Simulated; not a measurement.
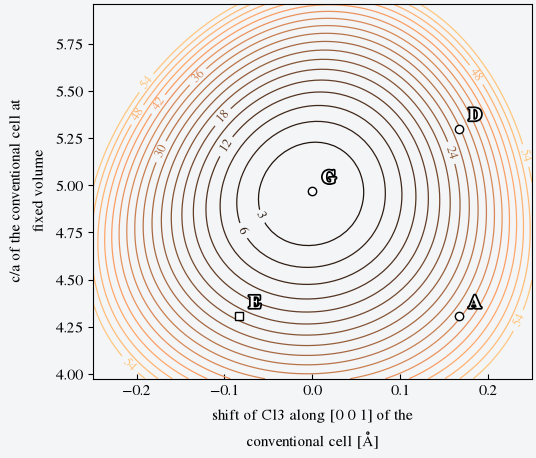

KNaCl₂ (R-3m, No. 166; 4 atoms in the cell). The energy is mapped over a free internal coordinate and the cell. The first coordinate is: shift of Cl3 along [0 0 1] of the conventional cell, Cartesian (0 0 1), its symmetry partners moved as symmetry demands (measured in the relaxed cell); the second: c/a of the conventional cell at fixed volume. Nothing is relaxed (all other coordinates fixed). The grid has 7 × 7 points. Points are written as (first, second). All energies are given in meV/atom relative to the lowest grid point. The calculation used DFT PBEsol, scalar-relativistic, plane waves, PAW. Settings: cutoff 520 eV, k-mesh 6×6×6, fermi-dirac smearing 0.35 eV, no spin polarisation.

Drawn: contour lines labelled in meV/atom (none above 54), lettered points. Between grid points the surface is interpolated.

Q: What kind of point is each of A, D, E, G: minimum, saddle, maximum or slope?

A: A: on a slope; D: on a slope; E: on a slope; G: minimum. (In these two coordinates alone; a stationary point may lie a little off the grid point.)

Q: Rank the lettered points by energy, lowest first.

A: G (0 meV/atom), E (20 meV/atom), D (30 meV/atom), A (35 meV/atom).

Timing: the run behind this (4 atoms in its input) took 4.7 min of wall time on one thread of Arm Neoverse V1. The command was `dft run input.yaml --threads 1 --pin off --max-ram 2048MiB --backend cpu --events-out ev --progress --plain --runs-dir out`. The host was shared, and the program was a development build.
